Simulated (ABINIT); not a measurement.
Run report: CdS, geometry relaxation

The run: geometry relaxation of CdS (I-4m2, 2 atoms in the cell). Method and program: Kohn-Sham DFT of a periodic cell, PBE, JTH PAW PBE v2.0, no spin polarisation (ABINIT 10.8.3).

The structure derives from an entry of the Crystallography Open Database. The geometry was changed: uniaxial strain of 1 %.

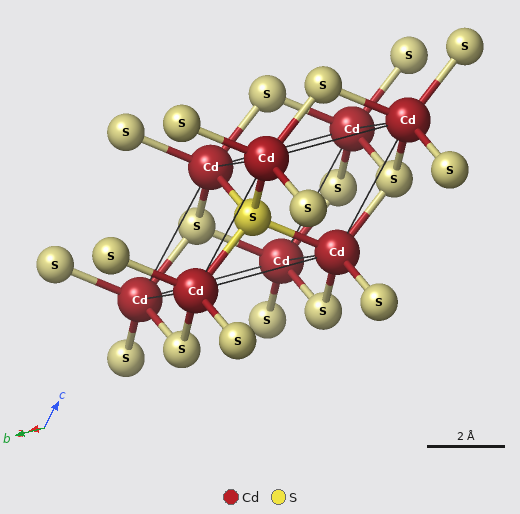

**Figure 1.** The starting structure (ball-and-stick view of the reduced cell, seen at an oblique angle; neighbours outside the cell are drawn fainter). An atom can appear more than once, as a periodic image. Near neighbours in the periodic cell (some may lie outside the picture): Cd has 4 S at 2.53 Å; S has 4 Cd at 2.53 Å.

## Input file
```
pp_dirpath "./"
pseudos "Cd.GGA_PBE-JTH.xml, S.GGA_PBE-JTH.xml"

acell 7.8333455006 7.8333455006 7.7942771716
rprim
     0.0000000000     0.7035801296     0.7106159309
     0.7035801296     0.0000000000     0.7106159309
     0.7071067812     0.7071067812     0.0000000000
ntypat 2
znucl 48 16
natom 2
typat 1 2
xred
     0.0000000000     0.0000000000     0.0000000000
     0.7500000000     0.7500000000     0.7500000000
chkprim 0
chksymtnons 0
tolsym 1.0e-6

ecut 22.0
pawecutdg 44.0
pawxcdev 0

kptopt 1
ngkpt 5 5 5
nshiftk 1
shiftk 0.0 0.0 0.0

ixc 11

nband 13
occopt 3
tsmear 0.00183747

nstep 100
tolvrs 1.0e-9

iomode 3
prtwf 0
prtden 0
prteig 0
prtebands 0
enunit 1

ionmov 22
ntime 60
tolmxf 0.0001
```

Run on 1 thread of Arm Neoverse V1, 24 GiB of memory available, shared host.

Run as:
```bash
abinit run.abi > log 2>&1
```

## What the program printed
```
.Version 10.8.3 of ABINIT
 Symmetries : space group I-4 m 2 (#119); Bravais tI (body-center tetrag.)
================================================================================
 Values of the parameters that define the memory need of the present run
     intxc =       0    ionmov =      22      iscf =      17    lmnmax =      18
     lnmax =       6     mgfft =      36  mpssoang =       3    mqgrid =    3001
     natom =       2  nloc_mem =       2    nspden =       1   nspinor =       1
    nsppol =       1      nsym =       8    n1xccc =       1    ntypat =       2
    occopt =       3   xclevel =       2
       mpw =        1674          nfft =       46656          nkpt =          18
 PAW method is used; the additional fine FFT grid is defined by:
   mgfftf=        48    nfftf =    110592
================================================================================
================================================================================

--------------------------------------------------------------------------------
------------- Echo of variables that govern the present computation ------------
--------------------------------------------------------------------------------
 -outvars: echo values of preprocessed input variables --------
            acell      7.8333455006E+00  7.8333455006E+00  7.7942771716E+00 Bohr
              amu      1.12411000E+02  3.20660000E+01
          chkprim           0
      chksymtnons           0
             ecut      2.20000000E+01 Hartree
           enunit           1
           ionmov          22
              ixc          11
         kptrlatt        5    0    0      0    5    0      0    0    5
          kptrlen      3.89713859E+01
            natom           2
            nband          13
            ngfft          36      36      36
          ngfftdg          48      48      48
             nkpt          18
            nstep         100
             nsym           8
            ntime          60
           ntypat           2
           occopt           3
        pawecutdg      4.40000000E+01 Hartree
         pawxcdev           0
           prtden           0
        prtebands           0
           prteig           0
            prtwf           0
            rprim      0.0000000000E+00  7.0358012960E-01  7.1061593090E-01
                       7.0358012960E-01  0.0000000000E+00  7.1061593090E-01
                       7.0710678120E-01  7.0710678120E-01  0.0000000000E+00
          spgroup         119
           tolmxf      1.00000000E-04
           tolsym      1.00000000E-06
           tolvrs      1.00000000E-09
           tsmear      1.83747000E-03 Hartree
            typat      1  2
           useylm           1
           xangst      0.0000000000E+00  0.0000000000E+00  0.0000000000E+00
                       4.3747499971E+00  4.3747499971E+00  4.4184974971E+00
            xcart      0.0000000000E+00  0.0000000000E+00  0.0000000000E+00
                       8.2670793638E+00  8.2670793638E+00  8.3497501575E+00
             xred      0.0000000000E+00  0.0000000000E+00  0.0000000000E+00
                       7.5000000000E-01  7.5000000000E-01  7.5000000000E-01
            znucl       48.00000   16.00000

================================================================================

 chkinp: Checking input parameters for consistency.

================================================================================
== DATASET  1 ==================================================================

--- !DatasetInfo
iteration_state: {dtset: 1, }
dimensions: {natom: 2, nkpt: 18, mband: 13, nsppol: 1, nspinor: 1, nspden: 1, mpw: 1674, }
cutoff_energies: {ecut:  22.0, pawecutdg:  44.0, }
electrons: {nelect:   1.80000000E+01, charge:   0.00000000E+00, occopt:   3.00000000E+00, tsmear:   1.83747000E-03, }
meta: {optdriver: 0, ionmov: 22, optcell: 0, iscf: 17, paral_kgb: 0, }
...

 Exchange-correlation functional for the present dataset will be:
  GGA: Perdew-Burke-Ernzerhof functional - ixc=11
  J.P.Perdew, K.Burke, M.Ernzerhof, PRL 77, 3865 (1996)

 Real(R)+Recip(G) space primitive vectors, cartesian coordinates (Bohr,Bohr^-1):
 R(1)=  0.0000000  5.5113862  5.5665001  G(1)= -0.0907213  0.0907213  0.0898230
 R(2)=  5.5113862  0.0000000  5.5665001  G(2)=  0.0907213 -0.0907213  0.0898230
 R(3)=  5.5113862  5.5113862  0.0000000  G(3)=  0.0907213  0.0907213 -0.0898230
 Unit cell volume ucvol=  3.3816909E+02 bohr^3
 Angles (23,13,12)=  6.01648465E+01  6.01648465E+01  5.96703071E+01 degrees

 Coarse grid specifications (used for wave-functions):

 getcut: wavevector=  0.0000  0.0000  0.0000  ngfft=  36  36  36
         ecut(hartree)=     22.000   => boxcut(ratio)=   2.17671

 Fine grid specifications (used for densities):

 getcut: wavevector=  0.0000  0.0000  0.0000  ngfft=  48  48  48
         ecut(hartree)=     44.000   => boxcut(ratio)=   2.05222

--- Pseudopotential description ------------------------------------------------
- pspini: atom type   1  psp file is ./Cd.GGA_PBE-JTH.xml
 Pseudopotential format is: paw10
 basis_size (lnmax)=  6 (lmn_size= 18), orbitals=   0   0   1   1   2   2
 Spheres core radius: rc_sph= 2.50233826
 Shapefunction is BESSEL type: shapef(r,l)=aa(1,l)*jl(q(1,l)*r)+aa(2,l)*jl(q(2,l)*r)
 Radius for shape functions =  2.31074885
 Compensation charge density is not taken into account in XC energy/potential

- pspini: atom type   2  psp file is ./S.GGA_PBE-JTH.xml
 Pseudopotential format is: paw10
 basis_size (lnmax)=  4 (lmn_size=  8), orbitals=   0   0   1   1
 Spheres core radius: rc_sph= 1.90380259
 Shapefunction is SIN type: shapef(r)=[sin(pi*r/rshp)/(pi*r/rshp)]**2
 Radius for shape functions =  1.40128485
 Compensation charge density is not taken into account in XC energy/potential

   5.23237762E+02                                ecore*ucvol(ha*bohr**3)
--------------------------------------------------------------------------------

================================================================================

=== [ionmov=22] Limited-memory Broyden-Fletcher-Goldfarb-Shanno method
================================================================================

--- Iteration: ( 1/60) Internal Cycle: (1/1)
--------------------------------------------------------------------------------

---SELF-CONSISTENT-FIELD CONVERGENCE--------------------------------------------

--- !BeginCycle
iteration_state: {dtset: 1, itime: 1, icycle: 1, }
solver: {iscf: 17, nstep: 100, nline: 4, wfoptalg: 10, }
tolerances: {tolvrs: 1.00E-09, }
...

     iter   Etot(hartree)      deltaE(h)  residm     nres2
 ETOT  1  -57.850011348628    -5.785E+01 1.317E-01 6.513E+00
 ETOT  2  -57.931869001172    -8.186E-02 1.169E-01 2.093E+02
 ETOT  3  -57.923437345690     8.432E-03 5.786E-02 1.005E+00
 ETOT  4  -57.922844246183     5.931E-04 2.634E-01 1.640E-01
 ETOT  5  -57.923007755665    -1.635E-04 2.408E-02 5.722E-02
 ETOT  6  -57.923272416636    -2.647E-04 2.075E-02 5.363E-02
 ETOT  7  -57.923382034302    -1.096E-04 1.622E-02 6.684E-02
 ETOT  8  -57.923326094047     5.594E-05 1.903E-02 7.780E-02
 ETOT  9  -57.923141005191     1.851E-04 2.875E-02 1.006E-01
 ETOT 10  -57.923025007945     1.160E-04 1.378E-02 1.163E-01
 ETOT 11  -57.922839828518     1.852E-04 3.446E-02 1.281E-04
 ETOT 12  -57.922836165655     3.663E-06 1.621E-02 3.277E-05
 ETOT 13  -57.922835256806     9.088E-07 1.180E-02 4.108E-06
 ETOT 14  -57.922835170784     8.602E-08 5.718E-03 6.944E-07
 ETOT 15  -57.922835194554    -2.377E-08 4.849E-03 1.087E-07
 ETOT 16  -57.922835199981    -5.427E-09 2.643E-03 3.047E-08
 ETOT 17  -57.922835202191    -2.210E-09 1.529E-03 4.817E-09
 ETOT 18  -57.922835202835    -6.448E-10 3.912E-04 7.189E-10

 At SCF step   18       nres2   =  7.19E-10 < tolvrs=  1.00E-09 =>converged.

 Cartesian components of stress tensor (hartree/bohr^3)
  sigma(1 1)= -7.90608025E-05  sigma(3 2)=  3.10952642E-14
  sigma(2 2)= -7.90608025E-05  sigma(3 1)=  3.10937022E-14
  sigma(3 3)= -7.30617333E-05  sigma(2 1)= -6.28103488E-14

--- !ResultsGS
iteration_state: {dtset: 1, itime: 1, icycle: 1, }
comment   : Summary of ground state results
lattice_vectors:
- [  0.0000000,   5.5113862,   5.5665001, ]
- [  5.5113862,   0.0000000,   5.5665001, ]
- [  5.5113862,   5.5113862,   0.0000000, ]
lattice_lengths: [   7.83335,    7.83335,    7.79428, ]
lattice_angles: [ 60.165,  60.165,  59.670, ] # degrees, (23, 13, 12)
lattice_volume:   3.3816909E+02
convergence: {deltae: -6.448E-10, res2:  7.189E-10, residm:  3.912E-04, diffor: null, }
etotal    :  -5.79228352E+01
entropy   :   0.00000000E+00
fermie    :   1.49637669E-01
cartesian_stress_tensor: # hartree/bohr^3
- [ -7.90608025E-05,  -6.28103488E-14,   3.10937022E-14, ]
- [ -6.28103488E-14,  -7.90608025E-05,   3.10952642E-14, ]
- [  3.10937022E-14,   3.10952642E-14,  -7.30617333E-05, ]
pressure_GPa:   2.2672E+00
xred      :
- [  0.0000E+00,   0.0000E+00,   0.0000E+00, Cd]
- [  7.5000E-01,   7.5000E-01,   7.5000E-01,  S]
cartesian_forces: # hartree/bohr
- [ -3.48099305E-28,   3.11457273E-28,  -1.81396199E-29, ]
- [  3.48099305E-28,  -3.11457273E-28,   1.81396199E-29, ]
force_length_stats: {min:   4.67448184E-28, max:   4.67448184E-28, mean:   4.67448184E-28, }
...

 Integrated electronic density in atomic spheres:
 ------------------------------------------------
 Atom  Sphere_radius  Integrated_density
    1        2.50234         10.45979922
    2        1.90380          3.57728833

---OUTPUT-----------------------------------------------------------------------

 Cartesian coordinates (xcart) [bohr]
  0.00000000000000E+00  0.00000000000000E+00  0.00000000000000E+00
  8.26707936382833E+00  8.26707936382833E+00  8.34975015745530E+00
 Reduced coordinates (xred)
  0.00000000000000E+00  0.00000000000000E+00  0.00000000000000E+00
  7.50000000000000E-01  7.50000000000000E-01  7.50000000000000E-01
 Cartesian forces (fcart) [Ha/bohr]; max,rms= 3.48099E-28 2.69881E-28 (free atoms)
 -3.48099305161575E-28  3.11457273039789E-28 -1.81396198626751E-29
  3.48099305161575E-28 -3.11457273039789E-28  1.81396198626750E-29
 Gradient of E wrt nuclear positions in reduced coordinates (gred)
 -1.61558713389263E-27  2.01948391736579E-27  2.01948391736579E-28
  1.61558713389263E-27 -2.01948391736579E-27 -2.01948391736579E-28
 Total energy (etotal) [Ha]= -5.79228352028354E+01

 At Broyd/MD step   1, gradients are converged :
  max grad (force/stress) = 3.4810E-28 < tolmxf= 1.0000E-04 ha/bohr (free atoms)

================================================================================

 ----iterations are completed or convergence reached----

 Mean square residual over all n,k,spin=   76.568E-07; max=  39.122E-05
 reduced coordinates (array xred) for    2 atoms
       0.000000000000      0.000000000000      0.000000000000
       0.750000000000      0.750000000000      0.750000000000
 rms dE/dt=  3.2521E-27; max dE/dt=  6.4623E-27; dE/dt below (all hartree)
    1       0.000000000000      0.000000000000      0.000000000000
    2       0.000000000000     -0.000000000000     -0.000000000000

 cartesian coordinates (angstrom) at end:
    1      0.00000000000000     0.00000000000000     0.00000000000000
    2      4.37474999709654     4.37474999709654     4.41849749706152

 cartesian forces (hartree/bohr) at end:
    1     -0.00000000000000     0.00000000000000    -0.00000000000000
    2      0.00000000000000    -0.00000000000000     0.00000000000000
 frms,max,avg= 2.6988134E-28 3.4809931E-28   0.000E+00  0.000E+00  0.000E+00 h/b

 cartesian forces (eV/Angstrom) at end:
    1     -0.00000000000000     0.00000000000000    -0.00000000000000
    2      0.00000000000000    -0.00000000000000     0.00000000000000
 frms,max,avg= 1.3877856E-26 1.7899986E-26   0.000E+00  0.000E+00  0.000E+00 e/A
 length scales=  7.833345500600  7.833345500600  7.794277171600 bohr
              =  4.145227921235  4.145227921235  4.124553851874 angstroms
 Fermi (or HOMO) energy (eV) =   4.07185   Average Vxc (eV)=  -8.88576
 Eigenvalues (   eV  ) for nkpt=  18  k points:
 kpt#   1, nband= 13, wtk=  0.00800, kpt=  0.0000  0.0000  0.0000 (reduced coord)
  -8.82350   -4.21223   -4.20612   -4.20612   -3.74557   -3.74185    3.47205    3.50258
   3.50258    4.59336   10.00463   10.00655   10.00655
 prteigrs : prtvol=0 or 1, do not print more k-points.

--- !EnergyTerms
iteration_state     : {dtset: 1, itime: 1, icycle: 1, }
comment             : Components of total free energy in Hartree
kinetic             :  1.72844004424665E+01
hartree             :  1.43652689195450E+01
xc                  : -6.89613292348715E+00
Ewald energy        : -4.25324156598743E+01
psp_core            :  1.54726665581206E+00
local_psp           : -4.47360066979416E+01
PAW spherical_terms :  3.04476714929899E+00
internal            : -5.79228521141804E+01
'-kT*entropy'       : -2.08877900153974E-08
total_energy        : -5.79228521350682E+01
total_energy_eV     : -1.57616110191619E+03
...

--- !EnergyTermsDC
iteration_state     : {dtset: 1, itime: 1, icycle: 1, }
comment             : '"Double-counting" decomposition of free energy'
band_energy         : -1.70224454293780E+00
Ewald energy        : -4.25324156598743E+01
psp_core            :  1.54726665581206E+00
xc_dc               : -1.35800165271834E+01
PAW spherical_terms : -1.65542510776420E+00
internal            : -5.79228351819476E+01
'-kT*entropy'       : -2.08877900153974E-08
total_energy_dc     : -5.79228352028354E+01
total_energy_dc_eV  : -1.57616064116666E+03
...

--- !EnergyTermsWithPAWCore
iteration_state     : {dtset: 1, itime: 1, icycle: 1, }
comment             : 'Components of total free energy, including PAW core contributions'
Total energy        : -5.99392190427876E+03
Total energy DC     : -5.99392188734653E+03
Total energy (eV)   : -1.63102924065575E+05
Total energy DC (eV): -1.63102923604826E+05
...

 Cartesian components of stress tensor (hartree/bohr^3)
  sigma(1 1)= -7.90608025E-05  sigma(3 2)=  3.10952642E-14
  sigma(2 2)= -7.90608025E-05  sigma(3 1)=  3.10937022E-14
  sigma(3 3)= -7.30617333E-05  sigma(2 1)= -6.28103488E-14

-Cartesian components of stress tensor (GPa)         [Pressure=  2.2672E+00 GPa]
- sigma(1 1)= -2.32604912E+00  sigma(3 2)=  9.14854259E-10
- sigma(2 2)= -2.32604912E+00  sigma(3 1)=  9.14808302E-10
- sigma(3 3)= -2.14955041E+00  sigma(2 1)= -1.84794426E-09

== END DATASET(S) ==============================================================
================================================================================

 -outvars: echo values of variables after computation  --------
            acell      7.8333455006E+00  7.8333455006E+00  7.7942771716E+00 Bohr
           etotal     -5.7922835203E+01
            fcart     -3.4809930516E-28  3.1145727304E-28 -1.8139619863E-29
                       3.4809930516E-28 -3.1145727304E-28  1.8139619863E-29
            rprim      0.0000000000E+00  7.0358012960E-01  7.1061593090E-01
                       7.0358012960E-01  0.0000000000E+00  7.1061593090E-01
                       7.0710678120E-01  7.0710678120E-01  0.0000000000E+00
           strten     -7.9060802527E-05 -7.9060802527E-05 -7.3061733255E-05
                       3.1095264242E-14  3.1093702188E-14 -6.2810348793E-14
           xangst      0.0000000000E+00  0.0000000000E+00  0.0000000000E+00
                       4.3747499971E+00  4.3747499971E+00  4.4184974971E+00
             xred      0.0000000000E+00  0.0000000000E+00  0.0000000000E+00
                       7.5000000000E-01  7.5000000000E-01  7.5000000000E-01
 Calculation completed.
```

## Summary

- outcome: converged
- space group (tolerance 0.01 Å): I-4m2 (119)
- electrons treated: 18
- free energy: −1576.1606 eV
- Fermi energy: 4.072 eV
- gap on the k-point mesh: 1.09 eV
- pressure: 2.27 GPa
- final volume: 50.11 Å³
- largest force (length of the vector): under 0.001 eV/Å
- wall time: 26 s
- peak memory: 0.12 GiB
